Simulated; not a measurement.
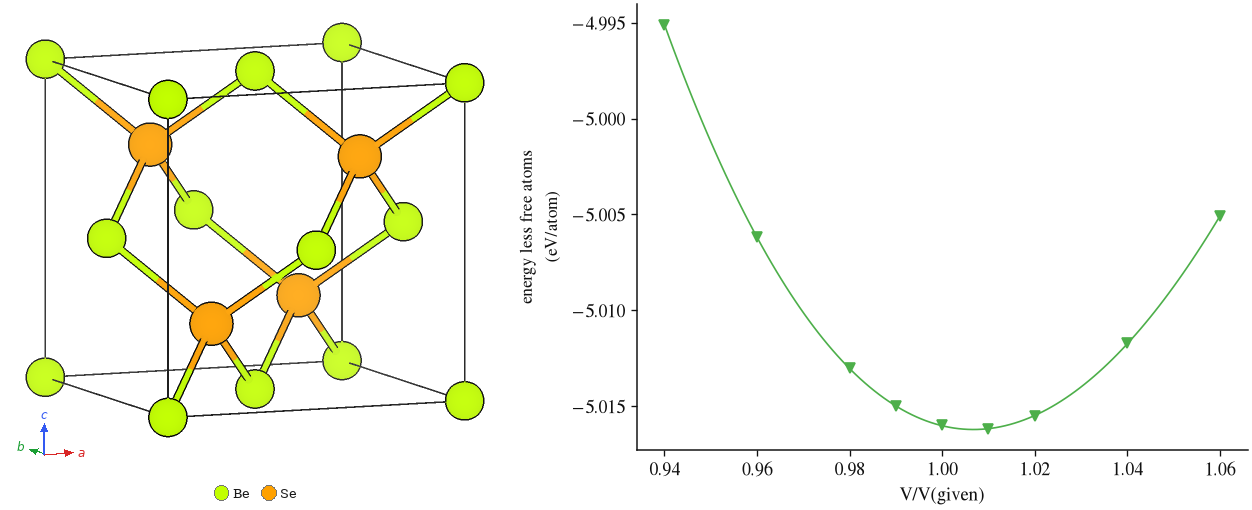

The plot gives the computed energy less free atoms against V/V(given) for BeSe, space group F-43m (No. 216). The conventional cell is drawn beside the plot.

Starting cell:
```
Be Se
1.0
     0.00000    2.53500    2.53500
     2.53500    0.00000    2.53500
     2.53500    2.53500    0.00000
Be Se
1 1
Direct
  0.00000 0.00000 0.00000
  0.75000 0.75000 0.75000
```

Method: periodic Kohn-Sham DFT of a crystal at fixed atoms, scaled to the stated factor times the given cell; pressure positive in compression, energy less spherical unpolarised free atoms. Level: LDA.

method all-electron LAPW; relativity scalar; k mesh 10×10×10; occupations Fermi–Dirac; smearing width 0.02 eV; basis error target 1 (meV/atom); nucleus Gaussian.

V(given) is 16.29 Å³/atom.

From this curve and the settings, what does the calculation give for the pressure at the same points?

The pressure falls from 6.6 GPa at V/V(given) 0.94 to −3.9 GPa at 1.06, and changes sign near 1.01.

| V/V(given) | pressure (GPa) |
| --- | --- |
| 0.94 | 6.6 |
| 0.96 | 4.4 |
| 0.98 | 2.4 |
| 0.99 | 1.5 |
| 1.00 | 0.6 |
| 1.01 | −0.3 |
| 1.02 | −1.1 |
| 1.04 | −2.6 |
| 1.06 | −3.9 |

Run times: 9 timed runs behind this (inputs of 2 atoms) took 6.5 to 8.6 s of wall time each (median 7 s), on one thread of Intel Xeon Platinum 8488C (Sapphire Rapids). Launch command: `dft run input.yaml --threads 1 --pin off --max-ram 3072MiB --backend cpu --events-out ev --progress --plain --runs-dir out`. The hosts were shared, and the program was a development build.
